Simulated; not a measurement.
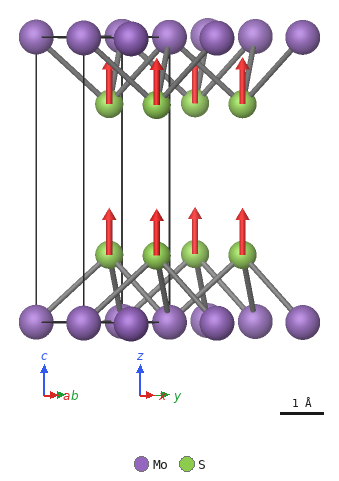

A scan of solid MoS₂ (P-6m2): the whole S sublattice is shifted rigidly, along Cartesian [0 0 1], all else fixed. The picture shows the reference cell. The red arrows give the direction of positive displacement. A ball-and-stick model of the cell of the calculation, repeated 2 × 2 × 1 with one cell outlined, seen from a free direction.

Level of theory: DFT PBE+D3(BJ), scalar-relativistic, plane waves, PAW. Set-up: plane-wave cutoff 420 eV; k-point mesh 12 × 12 × 4; occupations gaussian; smearing width 0.05 eV; no spin polarisation. Energies (free energies at the smearing named) are counted from the relaxed crystal.

```
Mo S
1.0
     3.14972    0.00000    0.00000
    -1.57486    2.72774    0.00000
     0.00000    0.00000    6.64754
Mo S
1 2
Cartesian
  0.0000 0.0000 0.0000
  0.0000 1.8185 1.5666
  0.0000 1.8185 5.0809
```

> Predict the energy profile (the displacement: −0.1000, −0.0750, −0.0500, −0.0250, 0.0000, 0.0125, 0.0250, 0.0375, 0.0500, 0.0625, 0.0750, 0.0875, 0.1000 Å).

| displacement (Å) | energy change (meV/cell) |
| --- | --- |
| −0.1000 | 152.4 |
| −0.0750 | 85.8 |
| −0.0500 | 38.2 |
| −0.0250 | 9.6 |
| 0.0000 | 0.0 |
| 0.0125 | 2.4 |
| 0.0250 | 9.6 |
| 0.0375 | 21.5 |
| 0.0500 | 38.2 |
| 0.0625 | 59.6 |
| 0.0750 | 85.8 |
| 0.0875 | 116.8 |
| 0.1000 | 152.4 |

Points that are alike by symmetry were computed once.

Of the computed points the lowest is at the displacement 0.00 Å, 0.0 meV/cell. A fit over the points gives a curvature at zero of about 31 eV/Å² per cell. The well is symmetric. At the highest point the shortest interatomic distance is 2.34 Å, against 2.40 Å in the reference. The distortion takes the space group from P-6m2 to P3m1.

Run times: 9 of the runs behind this (PBE+D3(BJ) single point; inputs of 3 atoms) took 1.4 to 2.3 s of wall time each (median 1.7 s), on one thread of AMD EPYC 9R45 (Zen 5). Launch command: `dft run input.yaml --threads 1 --pin off --max-ram 2560MiB --backend cpu --events-out ev --progress --plain --runs-dir out`. The hosts were shared with other jobs. The program was a development build.
